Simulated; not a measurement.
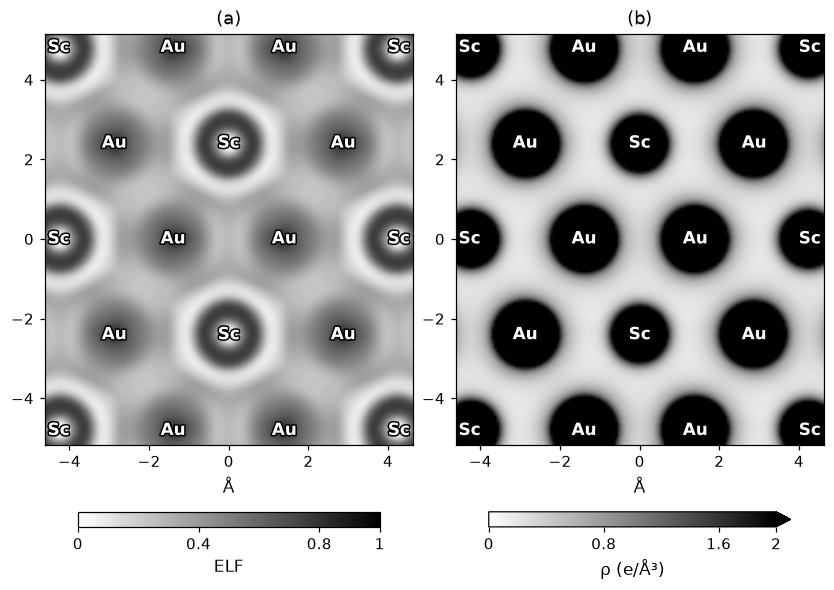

Figure. ScAu$_{2}$. (a) ELF; (b) valence pseudo-density on the (110) plane of the conventional cell.

Space group I4/mmm; a structure from a database of computed crystals, not necessarily the ambient phase; changed on purpose from its base cell (volume × 0.88, shape and atoms relaxed); computed pressure about 21 GPa in this cell; computed without spin polarisation.

Computed with DFT PBE, scalar-relativistic, plane waves, PAW.

The density is the valence pseudo-density of a PAW calculation; it isn't the true density close to the nuclei.

The calculation's input:

```
crystal:
  lattice:
    - [-1.703094682, 1.703094682, 4.2596056794]
    - [1.703094682, -1.703094682, 4.2596056794]
    - [1.703094682, 1.703094682, -4.2596056794]
  atoms:
    - { symbol: Sc, position: [0.0, 0.0, 0.0] }
    - { symbol: Au, position: [0.6634321028, 0.6634321028, 0.0] }
    - { symbol: Au, position: [0.3365678972, 0.3365678972, 0.0] }
basis:
  ecutwfc: 420
kpoints:
  mp_grid: { grid: [16, 16, 16] }
hamiltonian:
  xc: pbe
scf:
  occupations: { method: gaussian, width: 0.1 }
output:
  forces: true
  stress: true
  eigenvalues: true
  write_density: true
  write_potential: true
  elf: true
  volumetric_format: npy
relax:
  adjacent_minimum: "off"
  f_tol: 0.01
  max_steps: 30
  cell: { stress_tol: 0.1, fix: [volume] }
```

Command:

```sh
dft run input.yaml --threads 1 --pin off --max-ram 2560MiB --backend cpu --events-out ev --progress --plain --runs-dir out
```

Below, planes, directions and counts refer to the conventional cell (a = 3.40 Å, b = 3.40 Å, c = 8.54 Å, α = 90.00°, β = 90.00°, γ = 90.00°).

The fields are those of the relaxed geometry.

### What does the map show?

The section cuts through Sc and Au sites. Sc–Au (2.78 Å): ρ is about 0.29 e/Å³ halfway, with its minimum of 0.25 e/Å³ about 1.2 Å from Sc; the ELF is about 0.30 at the midpoint. Au–Au (2.79 Å): ρ at the midpoint is about 0.37 e/Å³; the ELF is about 0.25 at the midpoint: no localised pair shows between them. Sc–Au (2.87 Å): ρ is about 0.25 e/Å³ halfway, with its minimum of 0.22 e/Å³ about 1.3 Å from Sc; the ELF is about 0.30 at the midpoint. Between the atoms the lowest density in this plane is 0.18 e/Å³. The features right at Sc and Au lie inside the PAW spheres, where the map follows smoothed inner orbitals and isn't to be read closely.

Run time: the PBE fixed-volume relaxation behind this (3 atoms in its input) took 1.7 min of wall time on one thread of Intel Xeon Platinum 8375C (Ice Lake). The host was shared with other jobs. The program was a development build.
